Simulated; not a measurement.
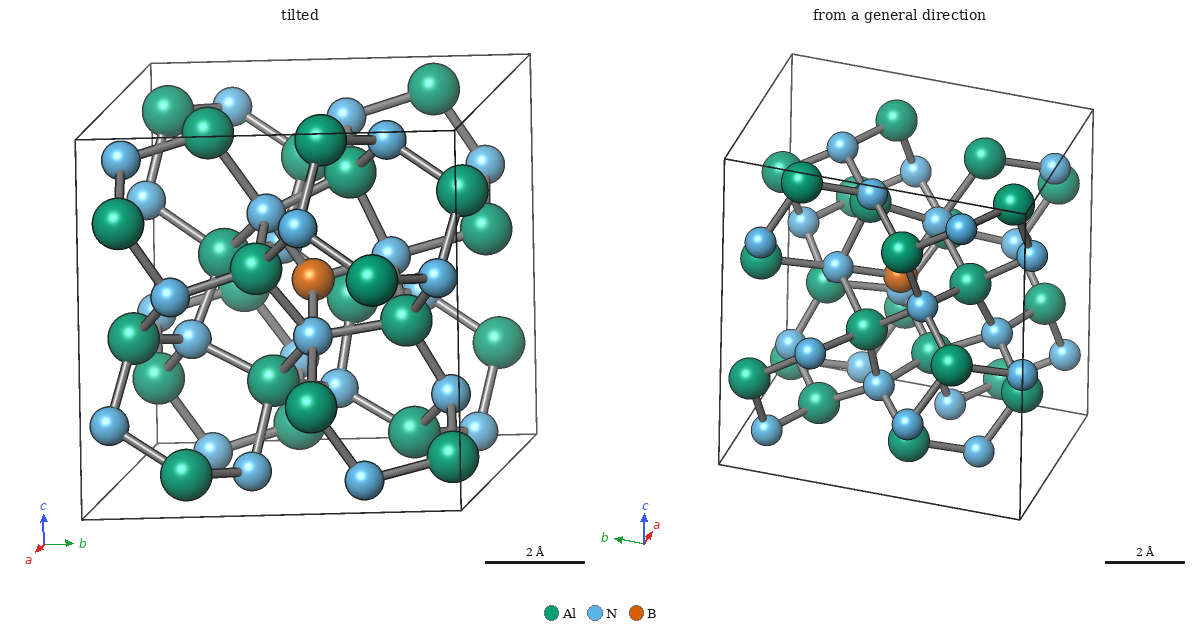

This ball-and-stick model is shown slightly off an axis and from a general direction. One supercell is framed, with atoms on its boundary repeated. The host is AlN, in a cell of 48 sites, and the cell carries a charge of +1.

Q: Where does the cell differ from the host, and how?

A: An interstitial boron atom. It is bonded to three N in a trigonal pyramidal arrangement at about 1.7 Å.

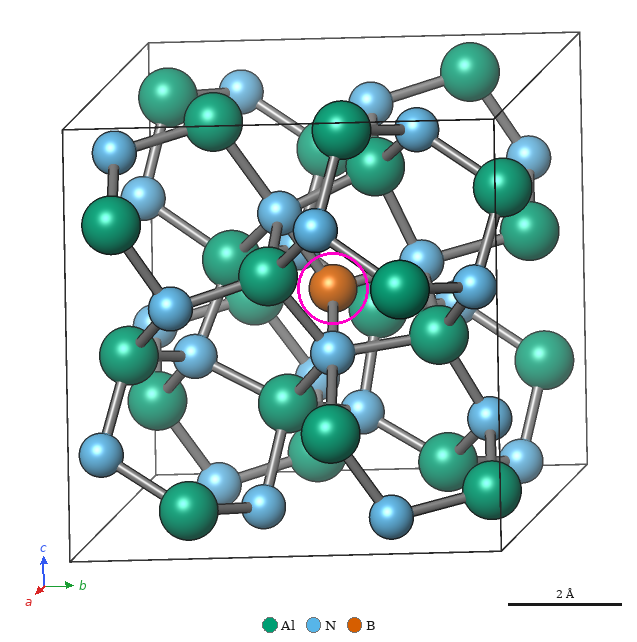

The same cell with a ring at the defect's site.

The atoms were relaxed in the host's cell with the program, DFT PBE, scalar-relativistic, plane waves, PAW.

Run time: a run of the PBE relaxation behind this (49 atoms in its input) took 56 s of wall time on 4 threads of Arm Neoverse V1, with a peak memory of 1 GiB. The machine was shared, and the program was a development build.
